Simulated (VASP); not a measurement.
## Run report: Ni$_{2}$Si, geometry relaxation (part 2 of 4)

The same run, continued: Ni$_{2}$Si (P6₃/mmc, 6 atoms in the cell); Kohn-Sham DFT of a periodic cell, PBE, VASP PAW PBE potentials, recommended, spin-polarised (VASP 6.6.1); cutoff 600 eV, 6×6×5 k-mesh, fermi-dirac of 0.05 eV, collinear spins. The structure derives from an entry of the Crystallography Open Database. It belongs to a series of runs on one base structure; here: pressure_gpa = 30.

Geometry of the input (Å; fractional positions):
```
3.8360  0.0000  0.0000
-1.9180  3.3221  0.0000
0.0000  0.0000  4.9480
Ni 0.6667  0.3333  0.7500
Ni 0.3333  0.6667  0.2500
Ni 0.0000  0.0000  0.5000
Ni 0.0000  0.0000  0.0000
Si 0.6667  0.3333  0.2500
Si 0.3333  0.6667  0.7500
```

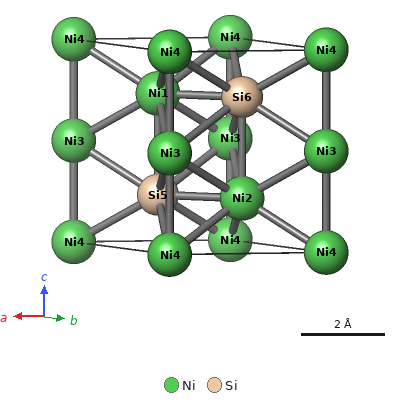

*The structure as given in the input (ball-and-stick view of the cell of the calculation, seen at an oblique angle; atoms are numbered from 1 in the order of the input).*

Parts of OUTCAR, continued:
```
 Following reciprocal coordinates:
            Coordinates               Weight
  0.000000  0.000000  0.000000      1.000000
  0.166667 -0.000000  0.000000      6.000000
  0.333333  0.000000  0.000000      6.000000
  0.500000 -0.000000  0.000000      3.000000
  0.166667  0.166667  0.000000      6.000000
  0.333333  0.166667  0.000000     12.000000
  0.333333  0.333333  0.000000      2.000000
  0.000000  0.000000  0.200000      2.000000
  0.166667 -0.000000  0.200000     12.000000
  0.333333  0.000000  0.200000     12.000000
  0.500000 -0.000000  0.200000      6.000000
  0.166667  0.166667  0.200000     12.000000
  0.333333  0.166667  0.200000     24.000000
  0.333333  0.333333  0.200000      4.000000
  0.000000  0.000000  0.400000      2.000000
  0.166667 -0.000000  0.400000     12.000000
  0.333333  0.000000  0.400000     12.000000
  0.500000 -0.000000  0.400000      6.000000
  0.166667  0.166667  0.400000     12.000000
  0.333333  0.166667  0.400000     24.000000
  0.333333  0.333333  0.400000      4.000000
   k-points           NKPTS =     21   k-points in BZ     NKDIM =     21   number of bands    NBANDS=     30
   number of dos      NEDOS =    301   number of ions     NIONS =      6
   total plane-waves  NPLWV =  40960
   dimension x,y,z NGX =    32 NGY =   32 NGZ =   40
   dimension x,y,z NGXF=    64 NGYF=   64 NGZF=   80
   ions per type =               4   2
   NGX,Y,Z   is equivalent  to a cutoff of  13.87, 13.87, 13.44 a.u.
   NGXF,Y,Z  is equivalent  to a cutoff of  27.74, 27.74, 26.88 a.u.
 SYSTEM =  SiNi2
   PREC   = accura    normal or accurate (medium, high low for compatibility)
   ISTART =      0    job   : 0-new  1-cont  2-samecut
   ICHARG =      2    charge: 1-file 2-atom 10-const
   ISPIN  =      2    spin polarized calculation?
   LNONCOLLINEAR =      F non collinear calculations
   LSORBIT =      F    spin-orbit coupling
   LASPH  =      T    aspherical Exc in radial PAW
   ENCUT  =  600.0 eV  44.10 Ry    6.64 a.u.   7.66  7.66  9.88*2*pi/ulx,y,z
   NELM   =    120;   NELMIN=  2; NELMDL= -5     # of ELM steps
   EDIFF  = 0.1E-06   stopping-criterion for ELM
   LREAL  =      F    real-space projection
   EDIFFG = -.2E-01   stopping-criterion for IOM
   NSW    =     40    number of steps for IOM
   IBRION =      2    ionic relax: 0-MD 1-quasi-New 2-CG
   NFREE  =      1    steps in history (QN), initial steepest desc. (CG)
   ISIF   =      3    stress and relaxation
   ISYM   =      2    0-nonsym 1-usesym 2-fastsym
   POTIM  = 0.5000    time-step for ionic-motion
   TEBEG  =    0.0;   TEEND  =   0.0 temperature during run
   PSTRESS=  300.0 pullay stress
   NELECT =      48.0000    total number of electrons
   NUPDOWN=      -1.0000    fix difference up-down
   EMIN   =  10.00;   EMAX   =-10.00  energy-range for DOS
   EFERMI =   0.00;   METHOD = LEGACY
   ISMEAR =    -1;   SIGMA  =   0.05  broadening in eV -4-tet -1-fermi 0-gaus
   EFERMI_NEDOS =   21; number of points for ismear=-14 and -15
   IALGO  =     68    algorithm
   IMIX   =      4    mixing-type and parameters
     AMIX     =   0.40;   BMIX     =  1.00
     AMIX_MAG =   1.60;   BMIX_MAG =  1.00
  volume/ion in A,a.u.               =      10.51        70.92
  Fermi-wavevector in a.u.,A,eV,Ry     =   1.494799  2.824760 30.401176  2.234423
  Thomas-Fermi vector in A             =   2.607025
   LORBIT       =     11    0 simple, 1 ext, 2 COOP (PROOUT), +10 PAW based schemes
   GGA     = PE    functional components
   LHFCALC =     F    Hartree Fock is set to
   AEXX    =    0.0000 exact exchange contribution
   IVDW    =     0    specifies the selected vdW correction
   LEPSILON=     F    determine dielectric tensor
   LRPA    =     F    only Hartree local field effects (RPA)
 conjugate gradient relaxation of ions
 spin polarized calculation
 RMM-DIIS sequential band-by-band and
  energy-cutoff  :      600.00
  volume of cell :       63.05
 maximum number of plane-waves:      2132
 NGX is ok and might be reduce to    32
   NGX = 15   NGY = 15   NGZ = 19

--------------------------------------- Ionic step        1  -------------------------------------------

 number of electron      47.9999976 magnetization      -0.0002174

 number of electron      47.9999976 magnetization       0.0000017

 Free energy of the ion-electron system (eV)
  ---------------------------------------------------
  ext. energy  EPLUGINS =         0.00000000
  ---------------------------------------------------
  free energy    TOTEN  =       -35.68962240 eV

  energy without entropy =      -35.66569881  energy(sigma->0) =      -35.67766060

------------------------ aborting loop because EDIFF is reached ----------------------------------------

  FORCE on cell =-STRESS in cart. coord.  units (eV):
  Direction    XX          YY          ZZ          XY          YZ          ZX
  --------------------------------------------------------------------------------------
  -------------------------------------------------------------------------------------
  Total        5.0670654      5.0670654      2.9730862      0.0000000      0.0000000      0.0000000
  in kB      128.7506916    128.7506916     75.5441020      0.0000000      0.0000000      0.0000000
  external PRESSURE =    -188.9848382 kB  Pullay stress =     300.0000000 kB

 VOLUME and BASIS-vectors are now :
 -----------------------------------------------------------------------------
  energy-cutoff  :      600.00
  volume of cell :       63.05
      direct lattice vectors                 reciprocal lattice vectors
     3.836000000  0.000000000  0.000000000     0.260688217  0.150508412  0.000000000
    -1.918000000  3.322073449  0.000000000     0.000000000  0.301016824  0.000000000
     0.000000000  0.000000000  4.948000000     0.000000000  0.000000000  0.202101859

 POSITION                                       TOTAL-FORCE (eV/Angst)
 -----------------------------------------------------------------------------------
      1.91800      1.10736      3.71100        -0.000000      0.000000      0.000000
     -0.00000      2.21472      1.23700         0.000000     -0.000000      0.000000
      0.00000      0.00000      2.47400        -0.000000      0.000000      0.000000
      0.00000      0.00000      0.00000        -0.000000      0.000000      0.000000
      1.91800      1.10736      1.23700        -0.000000      0.000000      0.000000
     -0.00000      2.21472      3.71100         0.000000      0.000000      0.000000
 -----------------------------------------------------------------------------------
    total drift:                                0.000000     -0.000000      0.000000

  FREE ENERGIE OF THE ION-ELECTRON SYSTEM (eV)
  ---------------------------------------------------
  free  energy   TOTEN  =       -35.6896223994 eV

  energy  without entropy=      -35.6656988058  energy(sigma->0) =      -35.67766060

  enthalpy is  TOTEN    =       -23.8829315417 eV   P V=       11.8066908577

--------------------------------------- Ionic step        2  -------------------------------------------

 number of electron      48.0000005 magnetization      -0.0000006

 number of electron      48.0000005 magnetization       0.0000002

------------------------ aborting loop because EDIFF is reached ----------------------------------------

  FORCE on cell =-STRESS in cart. coord.  units (eV):
  Direction    XX          YY          ZZ          XY          YZ          ZX
  --------------------------------------------------------------------------------------
  -------------------------------------------------------------------------------------
  Total       27.4083442     27.4083442     24.6560893     -0.0000000      0.0000000     -0.0000000
  in kB      838.0388387    838.0388387    753.8857631     -0.0000000      0.0000000     -0.0000000
  external PRESSURE =     509.9878135 kB  Pullay stress =     300.0000000 kB

 VOLUME and BASIS-vectors are now :
 -----------------------------------------------------------------------------
  energy-cutoff  :      600.00
  volume of cell :       52.40
      direct lattice vectors                 reciprocal lattice vectors
     3.628128809  0.000000000  0.000000000     0.275624172  0.159131690  0.000000000
    -1.814064405  3.142051717 -0.000000000    -0.000000000  0.318263380 -0.000000000
    -0.000000000  0.000000000  4.596562911    -0.000000000  0.000000000  0.217553859

 POSITION                                       TOTAL-FORCE (eV/Angst)
 -----------------------------------------------------------------------------------
      1.81406      1.04735      3.44742         0.000000      0.000000     -0.000000
     -0.00000      2.09470      1.14914         0.000000     -0.000000     -0.000000
      3.62813      0.00000      2.29828         0.000000      0.000000     -0.000000
      3.62813      0.00000      0.00000         0.000000      0.000000     -0.000000
      1.81406      1.04735      1.14914        -0.000000     -0.000000      0.000000
     -0.00000      2.09470      3.44742        -0.000000      0.000000     -0.000000
 -----------------------------------------------------------------------------------
    total drift:                                0.000000     -0.000000      0.000000

  FREE ENERGIE OF THE ION-ELECTRON SYSTEM (eV)
  ---------------------------------------------------
  free  energy   TOTEN  =       -33.0177641787 eV

  energy  without entropy=      -32.9980708541  energy(sigma->0) =      -33.00791752

  enthalpy is  TOTEN    =       -23.2061625358 eV   P V=        9.8116016429

--------------------------------------- Ionic step        3  -------------------------------------------

 number of electron      48.0000028 magnetization      -0.0000092

 number of electron      48.0000028 magnetization       0.0000021

------------------------ aborting loop because EDIFF is reached ----------------------------------------

  FORCE on cell =-STRESS in cart. coord.  units (eV):
  Direction    XX          YY          ZZ          XY          YZ          ZX
  --------------------------------------------------------------------------------------
  -------------------------------------------------------------------------------------
  Total       11.7702377     11.7702377      9.2532915      0.0000000      0.0000000     -0.0000000
  in kB      318.9106064    318.9106064    250.7148023      0.0000000      0.0000000     -0.0000000
  external PRESSURE =      -3.8213283 kB  Pullay stress =     300.0000000 kB

 VOLUME and BASIS-vectors are now :
 -----------------------------------------------------------------------------
  energy-cutoff  :      600.00
  volume of cell :       59.13
      direct lattice vectors                 reciprocal lattice vectors
     3.762394410  0.000000000  0.000000000     0.265788190  0.153452883  0.000000000
    -1.881197205  3.258329138 -0.000000000    -0.000000000  0.306905766 -0.000000000
    -0.000000000  0.000000000  4.823558829    -0.000000000  0.000000000  0.207315809

 POSITION                                       TOTAL-FORCE (eV/Angst)
 -----------------------------------------------------------------------------------
      1.88120      1.08611      3.61767        -0.000000      0.000000      0.000000
     -0.00000      2.17222      1.20589         0.000000     -0.000000     -0.000000
     -1.88120      3.25833      2.41178         0.000000     -0.000000     -0.000000
     -1.88120      3.25833      4.82356         0.000000     -0.000000     -0.000000
      1.88120      1.08611      1.20589         0.000000     -0.000000     -0.000000
     -0.00000      2.17222      3.61767        -0.000000      0.000000      0.000000
 -----------------------------------------------------------------------------------
    total drift:                                0.000000     -0.000000      0.000000

  FREE ENERGIE OF THE ION-ELECTRON SYSTEM (eV)
  ---------------------------------------------------
  free  energy   TOTEN  =       -35.2133586301 eV

  energy  without entropy=      -35.1911710353  energy(sigma->0) =      -35.20226483

  enthalpy is  TOTEN    =       -24.1410667815 eV   P V=       11.0722918486

--------------------------------------- Ionic step        4  -------------------------------------------

 number of electron      48.0000029 magnetization       0.0000000

 number of electron      48.0000029 magnetization      -0.0000001

------------------------ aborting loop because EDIFF is reached ----------------------------------------

  FORCE on cell =-STRESS in cart. coord.  units (eV):
  Direction    XX          YY          ZZ          XY          YZ          ZX
  --------------------------------------------------------------------------------------
  -------------------------------------------------------------------------------------
  Total       12.0274509     12.0274509      9.4995895     -0.0000000      0.0000000     -0.0000000
  in kB      326.5662088    326.5662088    257.9303760     -0.0000000      0.0000000     -0.0000000
  external PRESSURE =       3.6875979 kB  Pullay stress =     300.0000000 kB

 VOLUME and BASIS-vectors are now :
 -----------------------------------------------------------------------------
  energy-cutoff  :      600.00
  volume of cell :       59.01
      direct lattice vectors                 reciprocal lattice vectors
     3.760009543  0.000000000  0.000000000     0.265956772  0.153550214  0.000000000
    -1.880004771  3.256263782 -0.000000000    -0.000000000  0.307100428 -0.000000000
    -0.000000000  0.000000000  4.819526858    -0.000000000  0.000000000  0.207489247

 POSITION                                       TOTAL-FORCE (eV/Angst)
 -----------------------------------------------------------------------------------
      1.88000      1.08542      3.61465         0.000000     -0.000000      0.000000
     -0.00000      2.17084      1.20488        -0.000000     -0.000000     -0.000000
      3.76001      0.00000      2.40976         0.000000     -0.000000     -0.000000
      3.76001      0.00000      0.00000         0.000000     -0.000000     -0.000000
      1.88000      1.08542      1.20488        -0.000000     -0.000000     -0.000000
     -0.00000      2.17084      3.61465         0.000000      0.000000      0.000000
 -----------------------------------------------------------------------------------
    total drift:                                0.000000     -0.000000      0.000000

  FREE ENERGIE OF THE ION-ELECTRON SYSTEM (eV)
  ---------------------------------------------------
  free  energy   TOTEN  =       -35.1904309461 eV

  energy  without entropy=      -35.1682955424  energy(sigma->0) =      -35.17936324

  enthalpy is  TOTEN    =       -24.1414149301 eV   P V=       11.0490160161

--------------------------------------- Ionic step        5  -------------------------------------------

 number of electron      48.0000014 magnetization       0.0000000

 number of electron      48.0000014 magnetization      -0.0000000

------------------------ aborting loop because EDIFF is reached ----------------------------------------

  FORCE on cell =-STRESS in cart. coord.  units (eV):
  Direction    XX          YY          ZZ          XY          YZ          ZX
  --------------------------------------------------------------------------------------
  -------------------------------------------------------------------------------------
  Total       11.0554260     11.0554260     11.1634363     -0.0000000      0.0000000     -0.0000000
  in kB      300.4111360    300.4111360    303.3461191     -0.0000000      0.0000000     -0.0000000
  external PRESSURE =       1.3894637 kB  Pullay stress =     300.0000000 kB

 VOLUME and BASIS-vectors are now :
 -----------------------------------------------------------------------------
  energy-cutoff  :      600.00
  volume of cell :       58.96
      direct lattice vectors                 reciprocal lattice vectors
     3.781815530  0.000000000 -0.000000000     0.264423262  0.152664842  0.000000000
    -1.890907765  3.275148321 -0.000000000    -0.000000000  0.305329683 -0.000000000
    -0.000000000 -0.000000000  4.760348220     0.000000000  0.000000000  0.210068666

 POSITION                                       TOTAL-FORCE (eV/Angst)
```

Timing: the PBE cell relaxation behind this (6 atoms in its input) took 3.9 min (wall time) on one MPI rank of Intel Xeon 6975P-C (Granite Rapids). The command was `mpirun -np 1 vasp_std > vasp.out`. The host was shared with other jobs.
